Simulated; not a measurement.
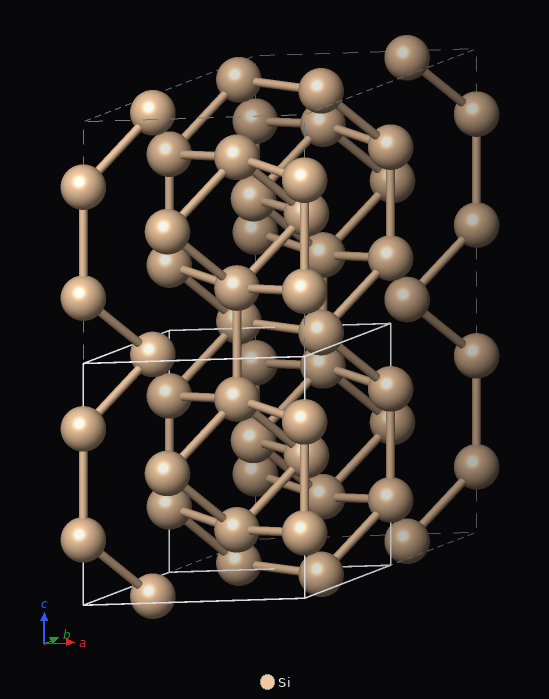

Figure: ball-and-stick view slightly off an axis. The structure is repeated 1×2×2 times; solid lines mark one simulation cell.

The input file of the run:
```yaml
crystal:
  lattice:
    - [4.4383336898, -2.3738387447, 0.0]
    - [4.4383336898, 2.3738387447, 0.0]
    - [0.0, 0.0, 5.4608395773]
  atoms:
    - { symbol: Si, position: [0.5, 0.5, 0.77050631] }
    - { symbol: Si, position: [0.5, 0.5, 0.22949369] }
    - { symbol: Si, position: [1.0, 0.0, 0.27050631] }
    - { symbol: Si, position: [0.0, 1.0, 0.72949369] }
    - { symbol: Si, position: [0.7262158274, 0.7262158274, 0.5] }
    - { symbol: Si, position: [0.2262158274, 0.2262158274, 0.0] }
    - { symbol: Si, position: [0.2737841726, 0.2737841726, 0.5] }
    - { symbol: Si, position: [0.7737841726, 0.7737841726, 0.0] }
basis:
  ecutwfc: 420
kpoints:
  mp_grid: { grid: [10, 10, 8] }
hamiltonian:
  xc: lda
scf:
  occupations: { method: gaussian, width: 0.15 }
output:
  forces: true
  stress: true
  eigenvalues: true
```
Run as:
```sh
dft run input.yaml --threads 2 --pin off --max-ram 5120MiB --backend cpu --events-out ev --progress --plain --runs-dir out
```

Electronic-structure method: DFT LDA, scalar-relativistic, plane waves, PAW. Parameters: 420 eV cutoff, 10×10×8 k-points, Gaussian smearing of 0.15 eV, no spin polarisation.

### Classify it as metallic or gapped, with the value.

No gap: in this calculation bands cross the Fermi level.

### Give the pressure and its sign.

The computed pressure is 3.5 GPa (compressed: it would expand). The stress isn't hydrostatic: its largest component is 7.9 GPa in size.

Starting structure: a structure listed in the Materials Project. The cell was then strained or its atoms displaced on purpose. It went into a calculation with the program.

Time and hardware: the LDA single point behind this (8 atoms in its input) took 8.9 s (wall time) on 2 threads of virtual AMD Turin (Zen 5), with a peak memory of 0.62 GiB. The host was shared, and the program was a development build.
